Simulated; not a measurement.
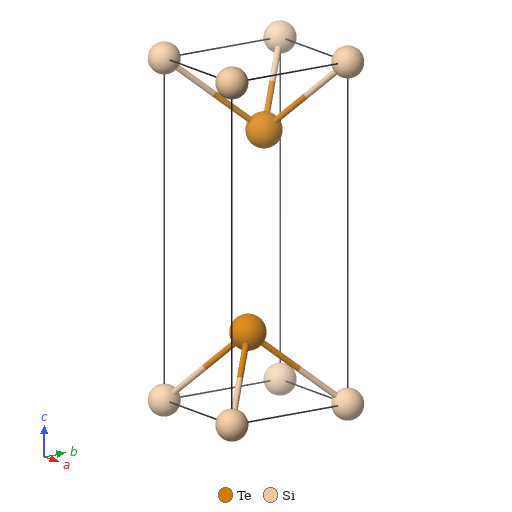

System: SiTe₂, space group P-3m1 (No. 164). The picture shows the conventional cell.

The given structure:
```
CELL_PARAMETERS angstrom
3.80047 0.00000 0.00000
-1.90024 3.29130 0.00000
0.00000 0.00000 7.07909
ATOMIC_POSITIONS crystal
Te 0.66667 0.33333 0.22659
Te 0.33333 0.66667 0.77341
Si 0.00000 0.00000 0.00000
```

Computed with an electronic-structure code: plane-wave DFT, no spin polarisation; energies at scaled volumes of the given cell, shape and fractions fixed, counted from the fit's minimum, third-order Birch-Murnaghan fit. Level: LDA.

| setting | value |
| --- | --- |
| k mesh | 8×8×4 |
| occupations | Fermi–Dirac |
| smearing width | 0.05 eV |
| potentials | built-in PAW |
| wave cutoff | 420 eV |
| density cutoff | 1680 eV |

Describe the result: the energy and pressure against volume. The volume takes the values 27.75, 28.34, 28.93, 29.52, 30.11, 30.70, 31.29 Å³/atom.

A third-order Birch–Murnaghan fit gives V0 = 28.16 Å³/atom, B0 = 60.5 GPa and B′ = 4.6. The energy is 1.16 meV/atom at volume 27.75 Å³/atom and 53.96 meV/atom at 31.29 Å³/atom; the lowest computed point is at volume 28.34 Å³/atom (0.21 meV/atom), and no other minimum shows. The pressure falls from 0.92 GPa at volume 27.75 Å³/atom to −5.00 GPa at 31.29 Å³/atom, and changes sign near 28.16 Å³/atom.

```
volume (Å³/atom)  energy (meV/atom)  pressure (GPa)
           27.75               1.16            0.92
           28.34               0.21           -0.38
           28.93               3.79           -1.53
           29.52              11.37           -2.56
           30.11              22.52           -3.47
           30.70              36.83           -4.28
           31.29              53.96           -5.00
```

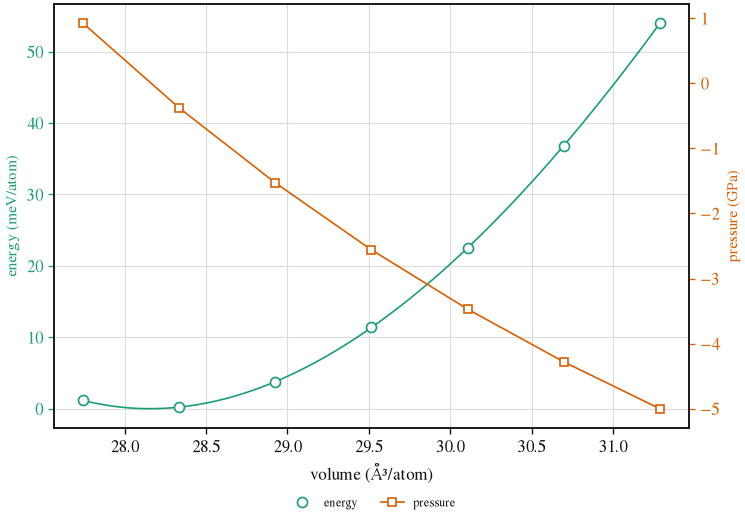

Limits of the calculation: the atomic fractions, and in a volume scan the shape, are frozen while scaling, which makes layered, chain and framework solids too stiff.

Run time: a run of the LDA equation of state behind this (3 atoms in its input) took 22 s on one thread of Intel Xeon at 2.3 GHz. The host was shared, and the program was a development build.
